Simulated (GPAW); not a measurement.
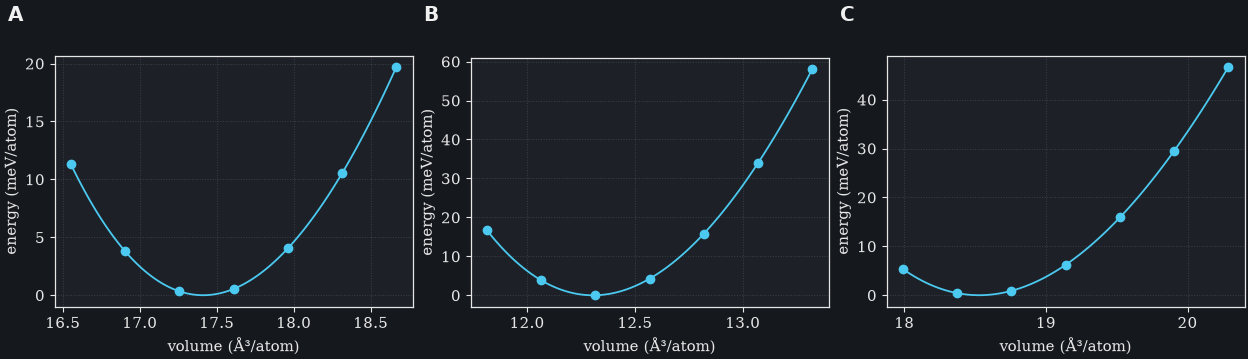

Each panel shows the energy against volume for one of these solids: HfC, Fm-3m (No. 225); MgS, Fm-3m (No. 225); TiS₂, P-3m1 (No. 164).

Computed with GPAW 26.7.0: PAW DFT in plane waves, on a grid or in atomic orbitals, no spin polarisation; energies at scaled volumes of the given cell, shape and fractions fixed, counted from the fit's minimum, third-order Birch-Murnaghan fit. Level: PBEsol.

Match the panels to the solids.

Answer. A is MgS (energy from 0.34 meV/atom to 19.68 meV/atom, V0 17.41 Å³/atom, B0 78.5 GPa); B is HfC (energy from 0.00 meV/atom to 58.06 meV/atom, V0 12.31 Å³/atom, B0 253 GPa); C is TiS₂ (energy from 0.42 meV/atom to 46.62 meV/atom, V0 18.53 Å³/atom, B0 104 GPa).

For TiS₂, limits of the calculation: the atomic fractions, and in a volume scan the shape, are frozen while scaling, which makes layered, chain and framework solids too stiff.

Timing: 3 timed runs behind this (PBEsol equation of state; inputs of 2 to 3 atoms) took 2.5 to 3.9 min of wall time each, on one thread of Arm Neoverse N1 or Arm Neoverse V2. The hosts were shared, so the times are rough.
